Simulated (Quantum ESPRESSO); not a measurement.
# Fields calculation, with input and output: Mo (part 2 of 2)

Mo (1 atom in the cell); Kohn-Sham DFT of a periodic cell, PBEsol with D2, PseudoDojo 0.4.1 SR PBEsol standard, no spin polarisation (Quantum ESPRESSO 7.5); cutoff 1088.45 eV, 6×6×5 k-mesh, fermi-dirac of 0.05 eV. The structure derives from a Materials Project entry. The settings are looser than a standard set-up, so the numbers are not reference values.

Geometry of the input (Å; fractional positions):
```
2.8245  -0.0181  -0.0484
-1.4279  2.3175  0.0146
-0.0452  -0.0104  2.5373
Mo 0.0000  -0.0000  0.5000
```

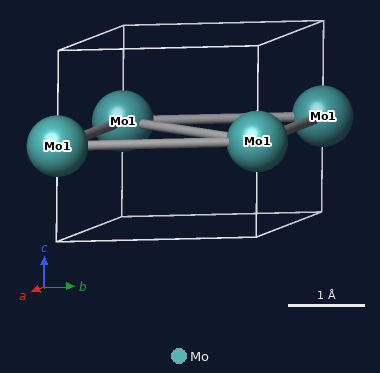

The structure as given in the input (ball-and-stick view of the cell of the calculation, seen slightly off an axis; atoms are numbered from 1 in the order of the input). An atom can appear more than once, as a periodic image.

### Output, continued
```
          k = 0.1726 0.3080 0.2270 (  1347 PWs)   bands (ev):

   -40.9760 -15.3446 -14.8561 -14.7681  16.0999  17.3748  18.0176  20.5155
    21.6760  22.8026  34.7175  35.2272  36.2212

          k = 0.1764 0.3090 0.4497 (  1353 PWs)   bands (ev):

   -40.8366 -15.7972 -15.2120 -14.6634  15.8076  18.1012  18.6222  19.6282
    22.7728  24.7747  30.8710  33.8829  39.2754

          k = 0.1611 0.3052-0.4412 (  1353 PWs)   bands (ev):

   -40.8373 -15.7935 -15.2063 -14.6622  15.7622  18.2137  18.5533  19.5100
    22.8165  24.5304  31.1145  33.9091  39.9060

          k = 0.1649 0.3061-0.2185 (  1345 PWs)   bands (ev):

   -40.9772 -15.3372 -14.8494 -14.7648  16.0204  17.4486  18.0978  20.2050
    21.5797  22.7088  34.9128  35.7158  36.5609

          k = 0.1700 0.5111 0.0051 (  1351 PWs)   bands (ev):

   -40.9657 -15.8086 -15.1203 -14.1602  15.7065  16.7604  19.1220  21.1372
    22.6682  25.1090  30.2980  31.1320  38.1012

          k = 0.1739 0.5120 0.2279 (  1357 PWs)   bands (ev):

   -40.8826 -15.7209 -15.0534 -14.7722  16.1161  17.1954  19.1029  20.8093
    21.2680  26.6722  30.8690  32.8317  37.3026

          k = 0.1777 0.5130 0.4506 (  1348 PWs)   bands (ev):

   -40.7455 -15.6899 -15.5775 -14.9370  15.1423  16.9844  18.5106  21.3883
    24.4888  28.0051  30.4180  33.9087  36.5299

          k = 0.1624 0.5091-0.4404 (  1351 PWs)   bands (ev):

   -40.7458 -15.6914 -15.5757 -14.9332  15.1695  17.1617  18.1583  21.4187
    24.4876  27.8123  30.5553  34.4798  36.8135

          k = 0.1662 0.5101-0.2176 (  1345 PWs)   bands (ev):

   -40.8830 -15.7232 -15.0472 -14.7692  16.1092  17.3232  19.1135  20.4442
    21.2079  26.5759  30.9992  33.3533  37.6181

          k = 0.1635-0.5088 0.0008 (  1348 PWs)   bands (ev):

   -40.9699 -15.7758 -15.1332 -14.1626  15.7104  16.7455  19.1699  21.1788
    22.6438  25.0229  30.1922  31.1516  38.0364

          k = 0.1673-0.5078 0.2236 (  1356 PWs)   bands (ev):

   -40.8870 -15.6878 -15.0655 -14.7735  16.1223  17.2316  19.1014  20.7693
    21.2662  26.4620  30.9245  32.8314  37.4267

          k = 0.1711-0.5069 0.4463 (  1351 PWs)   bands (ev):

   -40.7497 -15.6932 -15.5450 -14.9488  15.1785  17.0045  18.4639  21.4507
    24.3952  27.7449  30.5514  33.9372  36.7396

          k = 0.1558-0.5107-0.4447 (  1340 PWs)   bands (ev):

   -40.7497 -15.6930 -15.5480 -14.9456  15.2201  17.1619  18.1337  21.4879
    24.4196  27.7952  30.4697  34.5652  36.5456

          k = 0.1596-0.5097-0.2219 (  1347 PWs)   bands (ev):

   -40.8869 -15.6918 -15.0604 -14.7740  16.1018  17.3524  19.1195  20.4486
    21.3230  26.4256  30.9188  33.3173  37.3806

          k = 0.1648-0.3048 0.0017 (  1350 PWs)   bands (ev):

   -41.0691 -15.3856 -14.8209 -14.2291  15.3725  16.7071  17.0505  21.8349
    21.9173  23.3090  33.2375  34.5663  39.9252

          k = 0.1686-0.3038 0.2244 (  1341 PWs)   bands (ev):

   -40.9846 -15.3111 -14.8590 -14.7554  16.0583  17.3889  18.0227  20.5039
    21.6314  22.7431  34.6066  35.3218  36.3147

          k = 0.1724-0.3029 0.4472 (  1345 PWs)   bands (ev):

   -40.8448 -15.8030 -15.1798 -14.6514  15.8337  18.1282  18.5928  19.5829
    22.7741  24.6654  30.9218  33.9804  39.2340

          k = 0.1571-0.3067-0.4438 (  1348 PWs)   bands (ev):

   -40.8449 -15.8024 -15.1769 -14.6521  15.8162  18.1680  18.5540  19.5624
    22.7821  24.5710  31.0110  34.0417  39.5544

          k = 0.1610-0.3058-0.2211 (  1336 PWs)   bands (ev):

   -40.9848 -15.3070 -14.8596 -14.7543  16.0239  17.4238  18.0624  20.3291
    21.6506  22.7013  34.8154  35.5640  36.3138

          k = 0.1661-0.1008 0.0025 (  1355 PWs)   bands (ev):

   -41.1627 -14.9376 -14.5694 -14.2921  13.8694  15.8790  17.7235  20.1538
    22.9157  23.8527  34.1827  36.8445  37.5743

          k = 0.1699-0.0999 0.2253 (  1345 PWs)   bands (ev):

   -41.0763 -14.9566 -14.8608 -14.5100  14.8456  17.2919  18.0601  20.4131
    21.7041  22.4391  33.2215  34.9075  39.1996

          k = 0.1737-0.0989 0.4480 (  1363 PWs)   bands (ev):

   -40.9342 -15.9088 -14.7607 -14.4136  16.3265  17.7298  18.8981  20.5415
    20.9452  22.6848  30.1556  35.4320  38.2591

          k = 0.1585-0.1027-0.4429 (  1354 PWs)   bands (ev):

   -40.9348 -15.9047 -14.7563 -14.4127  16.3454  17.6278  18.8735  20.5688
    20.8536  22.6959  30.2494  35.5680  37.7678

          k = 0.1623-0.1018-0.2202 (  1352 PWs)   bands (ev):

   -41.0773 -14.9393 -14.8641 -14.5084  14.7762  17.3087  18.1411  20.3738
    21.4144  22.3812  33.5588  34.9746  39.1752

          k = 0.3348 0.2062 0.0068 (  1347 PWs)   bands (ev):

   -41.0510 -15.5917 -14.7526 -14.2178  15.0526  16.1991  18.8282  21.4861
    22.2515  23.5018  31.6442  35.3742  38.0101

          k = 0.3386 0.2072 0.2295 (  1349 PWs)   bands (ev):

   -40.9662 -15.5136 -14.8479 -14.6911  15.5761  17.0614  18.8626  21.7104
    21.9468  22.6140  32.3343  35.3973  37.6826

          k = 0.3425 0.2082 0.4523 (  1355 PWs)   bands (ev):

   -40.8273 -15.7835 -15.3738 -14.5886  15.3821  16.6847  19.9223  21.4634
    22.8597  24.6531  29.8458  34.9064  37.6595

          k = 0.3272 0.2043-0.4387 (  1358 PWs)   bands (ev):

   -40.8282 -15.7798 -15.3657 -14.5873  15.2965  16.7336  19.8913  21.5394
    22.8268  24.2053  30.0542  35.1651  38.3477

          k = 0.3310 0.2053-0.2159 (  1353 PWs)   bands (ev):

   -40.9677 -15.5049 -14.8370 -14.6891  15.5603  17.0515  18.8350  21.4729
    21.7470  22.5804  32.4661  36.2756  37.8962

          k = 0.3361 0.4102 0.0077 (  1352 PWs)   bands (ev):

   -40.9862 -15.7996 -15.0114 -14.1741  15.9273  16.6603  18.6607  21.1411
    22.8754  24.9626  29.7796  31.9248  37.9302

          k = 0.3400 0.4112 0.2304 (  1349 PWs)   bands (ev):

   -40.9029 -15.7142 -14.9431 -14.7888  16.3166  17.1033  18.9243  20.9104
    21.0666  26.5809  30.2770  33.8549  37.1000

          k = 0.3438 0.4121 0.4531 (  1350 PWs)   bands (ev):

   -40.7655 -15.7114 -15.5677 -14.8303  15.1062  17.2388  18.5732  21.0257
    24.4724  28.0652  29.9887  34.4603  36.0003

          k = 0.3285 0.4083-0.4378 (  1344 PWs)   bands (ev):

   -40.7658 -15.7137 -15.5617 -14.8300  15.0800  17.2592  18.6004  20.9723
    24.4147  27.6267  30.4573  34.3980  36.7651

          k = 0.3323 0.4093-0.2151 (  1343 PWs)   bands (ev):

   -40.9033 -15.7115 -14.9432 -14.7849  16.3570  17.0823  18.9415  20.7130
    21.0144  26.5199  30.5341  33.8000  37.7273

          k = 0.3375 0.6142 0.0085 (  1350 PWs)   bands (ev):

   -40.9599 -15.5558 -15.4708 -14.1560  16.8833  17.3012  18.0187  21.6757
    21.8142  27.4689  28.2790  28.6226  40.3409

          k = 0.3413 0.6151 0.2313 (  1352 PWs)   bands (ev):

   -40.8774 -15.4710 -15.3941 -14.7627  17.1991  17.4995  19.2082  20.0990
    20.2261  28.4403  30.1799  30.8805  39.1915

          k = 0.3451 0.6161 0.4540 (  1352 PWs)   bands (ev):

   -40.7406 -15.6786 -15.3387 -15.2602  16.0924  16.2073  19.3227  19.9430
    24.0676  29.9083  32.7771  33.9036  35.7177

          k = 0.3298 0.6123-0.4370 (  1334 PWs)   bands (ev):

   -40.7404 -15.6796 -15.3438 -15.2564  16.1564  16.1722  19.2436  19.9887
    24.0533  30.0375  33.1425  33.5163  35.4486

          k = 0.3336 0.6132-0.2142 (  1339 PWs)   bands (ev):

   -40.8771 -15.4790 -15.3877 -14.7653  17.1348  17.6220  19.1585  20.0034
    20.3232  28.5713  30.4056  30.5422  39.0509

          k = 0.3309-0.4056 0.0042 (  1349 PWs)   bands (ev):

   -40.9986 -15.7586 -14.9884 -14.1814  15.9906  16.6219  18.5607  21.1845
    22.9005  24.8916  29.5344  32.1312  37.8521

          k = 0.3347-0.4047 0.2270 (  1354 PWs)   bands (ev):

   -40.9154 -15.6742 -14.9181 -14.7963  16.3788  17.1157  18.8755  20.8707
    21.0101  26.3999  30.1406  34.1483  37.1435

          k = 0.3385-0.4037 0.4497 (  1347 PWs)   bands (ev):

   -40.7776 -15.7202 -15.5299 -14.8067  15.1412  17.3287  18.5268  20.9849
    24.3815  27.8253  30.0141  34.6452  36.0870

          k = 0.3232-0.4076-0.4413 (  1339 PWs)   bands (ev):

   -40.7776 -15.7222 -15.5254 -14.8092  15.1044  17.2614  18.7281  20.9244
    24.3438  27.5395  30.3442  34.4742  36.4904

          k = 0.3270-0.4066-0.2185 (  1340 PWs)   bands (ev):

   -40.9154 -15.6703 -14.9235 -14.7948  16.4146  17.0396  18.8855  20.7406
    21.1553  26.3778  30.3246  33.8495  37.5394

          k = 0.3322-0.2017 0.0051 (  1343 PWs)   bands (ev):

   -41.0632 -15.5801 -14.6964 -14.2248  15.0340  16.1560  18.7165  21.4927
    22.3416  23.5854  31.3885  35.6783  37.9811

          k = 0.3360-0.2007 0.2278 (  1351 PWs)   bands (ev):

   -40.9785 -15.5007 -14.8557 -14.6348  15.5575  17.0181  18.7959  21.7122
    21.9601  22.6709  32.1595  35.4580  37.9990

          k = 0.3398-0.1998 0.4506 (  1356 PWs)   bands (ev):

   -40.8392 -15.7938 -15.3614 -14.5344  15.3632  16.6400  20.0856  21.4183
    22.9163  24.4658  29.8202  34.9307  37.6305

          k = 0.3245-0.2036-0.4404 (  1343 PWs)   bands (ev):

   -40.8399 -15.7911 -15.3558 -14.5333  15.3011  16.6785  20.0574  21.4689
    22.8877  24.1448  29.9750  35.1553  38.1522

          k = 0.3284-0.2026-0.2177 (  1345 PWs)   bands (ev):

   -40.9795 -15.4944 -14.8482 -14.6332  15.5468  17.0083  18.7825  21.4867
    21.8509  22.6445  32.2742  36.1154  38.1349

          k = 0.3335 0.0023 0.0059 (  1350 PWs)   bands (ev):

   -41.0893 -15.2774 -14.8142 -14.2433  15.2547  16.6207  17.0225  21.9709
    22.1584  23.3030  33.2425  33.9703  39.9693

          k = 0.3373 0.0032 0.2287 (  1346 PWs)   bands (ev):

   -41.0038 -15.2073 -14.8789 -14.7530  16.0317  17.3230  17.9217  20.8661
    21.7329  22.7759  34.7941  34.9177  35.2914

          k = 0.3411 0.0042 0.4514 (  1363 PWs)   bands (ev):

   -40.8640 -15.8255 -15.0765 -14.6467  15.9889  18.0104  18.6246  19.6138
    22.7742  24.6604  30.6945  34.3948  38.3478

          k = 0.3259 0.0004-0.4395 (  1357 PWs)   bands (ev):

   -40.8651 -15.8191 -15.0708 -14.6429  15.9366  18.1761  18.5457  19.3714
    22.8210  24.3592  31.0405  34.4601  39.2026

          k = 0.3297 0.0013-0.2168 (  1339 PWs)   bands (ev):

   -41.0056 -15.1980 -14.8677 -14.7470  15.9189  17.4078  18.0305  20.4932
    21.4801  22.6720  34.9636  35.4134  36.0597

          k =-0.5022-0.3094-0.0102 (  1346 PWs)   bands (ev):

   -40.9963 -15.9163 -14.8180 -14.1809  14.8260  16.6245  20.6012  20.8897
    23.3611  23.8971  29.7324  33.3750  36.6518

          k =-0.4984-0.3084 0.2125 (  1350 PWs)   bands (ev):

   -40.9131 -15.8262 -14.7959 -14.7537  15.3163  17.0280  18.9009  21.6270
    24.0192  24.2202  29.3617  35.7812  36.6138

          k =-0.4946-0.3075 0.4353 (  1349 PWs)   bands (ev):

   -40.7755 -15.7324 -15.6623 -14.6498  14.6946  16.2175  19.6633  23.8095
    24.3490  26.4031  27.5839  35.3802  36.7107

          k =-0.5009-0.1054-0.0093 (  1348 PWs)   bands (ev):

   -41.0006 -15.6867 -15.0515 -14.1836  15.9125  16.6023  18.8395  21.3167
    22.7835  24.6522  29.6746  31.7047  37.7752

          k =-0.4971-0.1045 0.2134 (  1338 PWs)   bands (ev):

   -40.9180 -15.5998 -14.9802 -14.7943  16.3079  17.2499  18.9282  20.7910
    21.0288  25.7697  30.6746  33.7965  37.5303

          k =-0.4933-0.1035 0.4361 (  1348 PWs)   bands (ev):

   -40.7800 -15.7237 -15.4550 -14.8666  15.2434  17.3222  18.3877  21.2550
    24.1040  26.9862  30.6739  34.9509  36.5137

          k =-0.5086-0.1073-0.4548 (  1342 PWs)   bands (ev):

   -40.7793 -15.7254 -15.4600 -14.8692  15.2671  17.2286  18.5447  21.2543
    24.0850  27.5541  30.2097  34.8366  35.6552

          k =-0.5047-0.1064-0.2321 (  1348 PWs)   bands (ev):

   -40.9169 -15.6031 -14.9845 -14.8020  16.2979  17.2170  18.9404  20.9668
    21.2310  25.9389  30.3803  33.5581  36.8243

          k =-0.4996 0.0986-0.0085 (  1341 PWs)   bands (ev):

   -41.0088 -15.6772 -15.0168 -14.1885  15.9703  16.5807  18.6903  21.3199
    22.8313  24.6663  29.4940  31.9345  37.7620

          k =-0.4958 0.0995 0.2143 (  1338 PWs)   bands (ev):

   -40.9261 -15.5918 -14.9443 -14.8005  16.3632  17.2279  18.8804  20.8046
    20.9590  25.7903  30.4821  34.1006  37.4552

          k =-0.4920 0.1005 0.4370 (  1351 PWs)   bands (ev):

   -40.7880 -15.7300 -15.4477 -14.8324  15.2435  17.3919  18.3876  21.1515
    24.1048  27.0126  30.5615  35.1588  36.3484

          k =-0.5072 0.0966-0.4540 (  1344 PWs)   bands (ev):

   -40.7873 -15.7324 -15.4499 -14.8372  15.2416  17.2335  18.6934  21.1358
    24.0831  27.4845  30.1855  34.8257  35.6410

          k =-0.5034 0.0976-0.2312 (  1353 PWs)   bands (ev):

   -40.9250 -15.5920 -14.9528 -14.8073  16.3620  17.1466  18.8775  21.0950
    21.1530  25.9438  30.2495  33.6470  36.8731

          k =-0.5062-0.9213-0.0128 (  1342 PWs)   bands (ev):

   -41.0128 -15.8883 -14.7575 -14.1906  14.8446  16.5674  20.4349  20.9066
    23.4545  23.8930  29.4699  33.7568  36.5574

          k =-0.5024-0.9203 0.2100 (  1346 PWs)   bands (ev):

   -40.9294 -15.7982 -14.8084 -14.6937  15.3294  17.0066  18.8323  21.7671
    24.0115  24.0756  29.1473  36.1118  36.7111

          k =-0.4986-0.9194 0.4327 (  1343 PWs)   bands (ev):

   -40.7914 -15.7376 -15.6445 -14.5918  14.6920  16.2058  19.8424  23.7886
    24.2899  26.2255  27.4582  35.4421  36.5746

     the Fermi energy is    19.6220 ev

!    total energy              =    -140.54318748 Ry
     estimated scf accuracy    <          5.0E-11 Ry
     smearing contrib. (-TS)   =      -0.00048987 Ry
     internal energy E=F+TS    =    -140.54269760 Ry

     The total energy is F=E-TS. E is the sum of the following terms:
     one-electron contribution =     -23.35079192 Ry
     hartree contribution      =      19.79023787 Ry
     xc contribution           =     -20.50078494 Ry
     ewald contribution        =    -116.42808087 Ry
     Dispersion Correction     =      -0.05327774 Ry

     convergence has been achieved in   8 iterations

     Forces acting on atoms (cartesian axes, Ry/au):

     atom    1 type  1   force =     0.00000000    0.00000000    0.00000000

     Total force =     0.000000     Total SCF correction =     0.000000

     Computing stress (Cartesian axis) and pressure

          total   stress  (Ry/bohr**3)                   (kbar)     P=     -106.40
  -0.00004837  -0.00001786  -0.00024815           -7.12       -2.63      -36.50
  -0.00001786  -0.00107736  -0.00006178           -2.63     -158.49       -9.09
  -0.00024815  -0.00006178  -0.00104407          -36.50       -9.09     -153.59

=------------------------------------------------------------------------------=
   JOB DONE.
=------------------------------------------------------------------------------=
```

### File pp_density.out
```
This program is part of the open-source Quantum ESPRESSO suite
     for quantum simulation of materials; please cite
         "P. Giannozzi et al., J. Phys.:Condens. Matter 21 395502 (2009);
         "P. Giannozzi et al., J. Phys.:Condens. Matter 29 465901 (2017);
         "P. Giannozzi et al., J. Chem. Phys. 152 154105 (2020);
          URL
     in publications or presentations arising from this work. More details at

     ./tmp/pwscf.save/

     IMPORTANT: XC functional enforced from input :
     Exchange-correlation= PBESOL
                           (   1   4  10   8   0   0   0)
     Any further DFT definition will be discarded
     Please, verify this is what you really want

     G-vector sticks info
     --------------------
     sticks:   dense  smooth     PW     G-vecs:    dense   smooth      PW
     Sum         593     593    195                10781    10781    2049

     Using Slab Decomposition

     Calling punch_plot, plot_num =   0
     Writing data to file  density.dat
     Reading data from file  density.dat

     Writing data to be plotted to file density.cube
     Plot Type: 3D                     Output format: Gaussian cube

=------------------------------------------------------------------------------=
   JOB DONE.
=------------------------------------------------------------------------------=
```

### Results in brief

| quantity | value |
| --- | --- |
| outcome | converged |
| space group (tolerance 0.01 Å) | P-1 (2) |
| electrons treated | 14 |
| free energy | −1912.1875 eV |
| Fermi energy | 19.622 eV |
| gap on the k-point mesh | none (metallic) |
| pressure | −10.64 GPa |
| largest force (length of the vector) | under 0.001 eV/Å |
| hardware | 1 thread of Intel Xeon (Granite Rapids), 16 GiB of memory available, shared host |
| wall time | 10 s |
| peak memory | 0.07 GiB |

Settings noted for this run: diagonalization set to rmm-davidson; k set to [6, 6, 5] (from [11, 11, 10]). The settings depart from the standard set-up of this series, which can bear on the numbers. Further notes kept with the run: D2 scale of PBE kept for another functional. Points of doubt noted for this run: coarse mesh; d2 scale of pbe kept for another functional.
